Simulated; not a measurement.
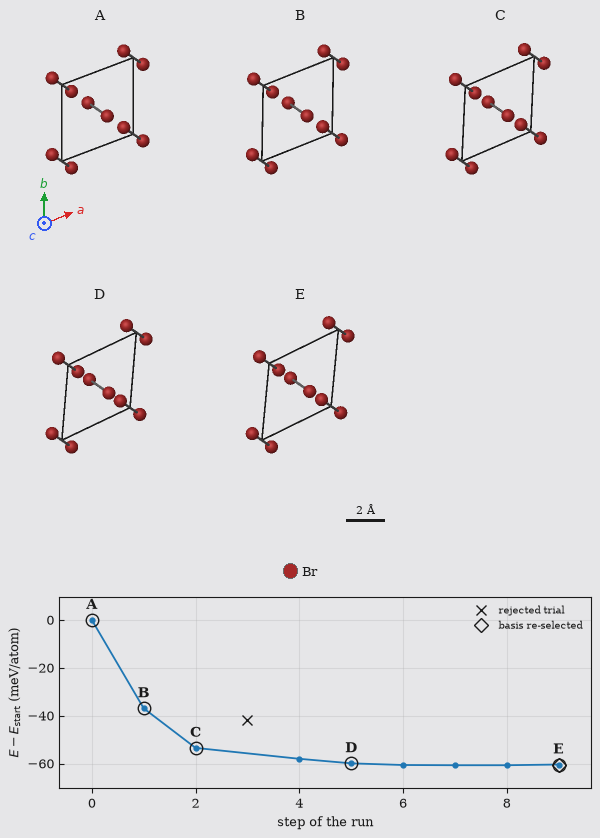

Frames of a relaxation of a crystal of Br (set up in Cmce), marked on the history of the run. A ball-and-stick model of the cell of the calculation, seen along the c axis.

The run lets cell and atoms move.

Method: Kohn-Sham DFT of a periodic cell, PBEsol, built-in PAW.

The input:
```yaml
crystal:
  lattice:
    - [3.36325, -2.32255, 0.0]
    - [3.36325, 2.32255, 0.0]
    - [0.0, 0.0, 8.7023]
  atoms:
    - { symbol: Br, position: [0.3651, 0.6349, 0.3901] }
    - { symbol: Br, position: [0.1349, 0.8651, 0.8901] }
    - { symbol: Br, position: [0.6349, 0.3651, 0.6099] }
    - { symbol: Br, position: [0.8651, 0.1349, 0.1099] }
hamiltonian:
  xc: pbesol
  pseudopotentials: { kind: paw }
kpoints:
  mp_grid: { grid: [7, 7, 3] }
scf:
  occupations: { method: fermi_dirac, width: 0.05 }
output:
  forces: true
  stress: true
  eigenvalues: true
  write_density: true
  write_potential: true
  elf: true
  volumetric_format: npy
relax:
  f_tol: 0.01
  max_steps: 40
  cell: { stress_tol: 0.05 }
```

Launched with:
```bash
dft run input.yaml --threads 2 --pin off --max-ram 5632MiB --backend cpu --events-out ev --progress --plain --runs-dir out
```

### Describe the path.

The largest moves relative to the cell, 0.12 Å, are those of Br atoms. The volume changes by −9.1 %, with a = b 4.087 → 4.125 Å (+0.9 %), c 8.702 → 8.526 Å (−2.0 %), γ 69.3° → 58.4°. Some distances before and after: Br–Br 3.367 → 2.994 Å, Br–Br 2.287 → 2.396 Å. The space group stays Cmce (No. 64). Over 7 accepted moves (9 points after the start) the energy falls by 60.4 meV per atom. Largest force component: 0.65 eV/Å at the start, 0.0016 eV/Å at the end. The pressure goes from 0.11 to −0.01 GPa. The line search rejected the trial step at point 3 of the run, counted from 0. At 1 point the geometry stayed and the basis and grid were re-selected for the new cell (energy shift of 0.3 meV per atom at most each time). Cost: 28 s on 2 threads of Arm Neoverse V2, with other jobs on the host, peak memory 0.4 GiB. Energy changes below include the shifts from bases selected anew. From step 0 to 1: Br atoms move most (0.08 Å), volume −8.2 %, energy −36.9 meV per atom. From step 1 to 2: Br atoms move most (0.06 Å), volume −4.4 %, energy −16.5 meV per atom. From step 2 to 5: Br atoms move most (0.03 Å), energy −6.5 meV per atom. From step 5 to 9: volume +3.5 %, energy −0.5 meV per atom.

```tsv
step	E − E(0), meV/atom	largest force component, eV/Å	pressure, GPa	volume, Å³/atom	note
0	0.00	0.6496	0.11	33.988	
1	-36.92	0.2826	0.51	31.216	
2	-53.44	0.1107	0.48	29.850	
3	-41.81	0.2838	-0.94	30.906	rejected
4	-57.99	0.0483	0.27	29.832	
5	-59.89	0.0173	0.22	29.858	
6	-60.59	0.0159	0.00	30.566	
7	-60.68	0.0077	0.00	30.822	
8	-60.68	0.0019	-0.01	30.895	
9	-60.38	0.0016	-0.01	30.895	same geometry, new basis
```

Limits of the set-up: without a dispersion correction the spacing of layers or molecules that only dispersion holds together is unreliable.
